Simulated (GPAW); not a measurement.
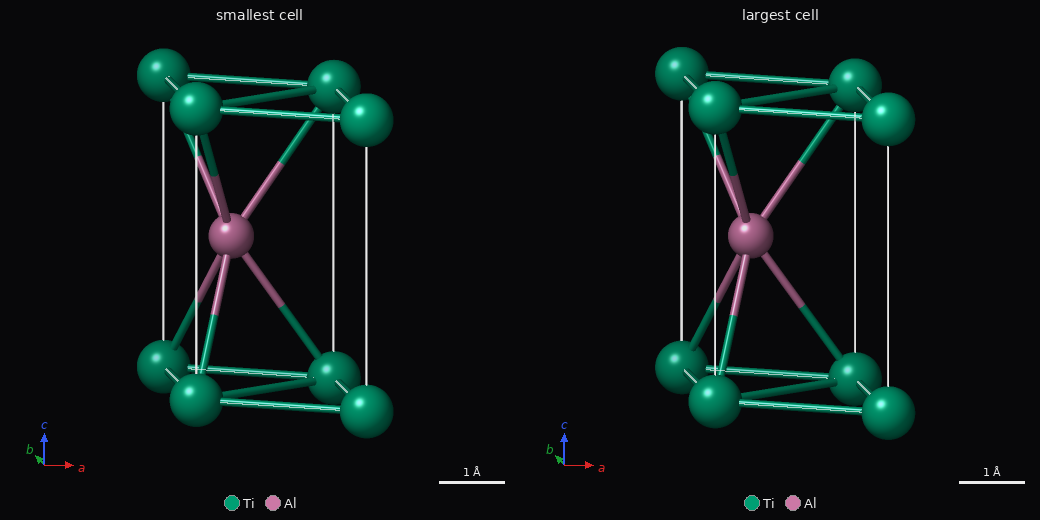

TiAl, space group P-6m2 (No. 187), relaxed (cell and atoms, zero pressure) with five choices of dispersion term on top of PBEsol; the smallest and the largest of the relaxed conventional cells are drawn to one scale (sticks follow a distance rule). The start was a structure listed in the Materials Project. It needn't be the stable form of this composition.

Alike in all runs: GPAW 26.7.0; functional PBEsol; potentials PAW data sets generated in the run's folder for this functional; cutoff 600 eV; k mesh 9 × 9 × 5 on the run's cell of 2 atoms; occupations fermi-dirac, width 0.05 eV; no spin polarisation; no spin-orbit coupling. All runs are metallic.

| level | volume (Å³/atom) | a (Å) | c (Å) |
| --- | --- | --- | --- |
| none | 16.18 | 2.842 | 4.627 |
| D3 | ? | ? | ? |
| D3(BJ)-ATM | 15.63 | 2.802 | 4.597 |
| D3(BJ) | 15.52 | 2.794 | 4.590 |
| D4 | 15.97 | 2.829 | 4.609 |

### Fill in the row of D3.

Volume 15.68 Å³/atom; a 2.803 Å; c 4.610 Å. That is between D3(BJ)-ATM and D4 in volume.

### Order the levels by the relaxed volume, smallest first.

D3(BJ) (15.52 Å³/atom), D3(BJ)-ATM (15.63 Å³/atom), D3 (15.68 Å³/atom), D4 (15.97 Å³/atom), none (16.18 Å³/atom). Rows within a few tenths of a per cent can't be told apart.

Caveat: the grids may change between steps; pairwise dispersion terms can overbind metals strongly.

Time and hardware: 5 timed runs behind this (inputs of 2 atoms) took 42 to 72 s of wall time each (median 69 s), on one thread of Arm Neoverse V2. For example: PBEsol cell relaxation, 42 s; PBEsol+D4 cell relaxation, 56 s; PBEsol+D3(BJ) cell relaxation, 69 s; PBEsol+D3 cell relaxation, 70 s. The times give a sense of scale, and aren't a controlled comparison. The hosts were shared with other jobs.
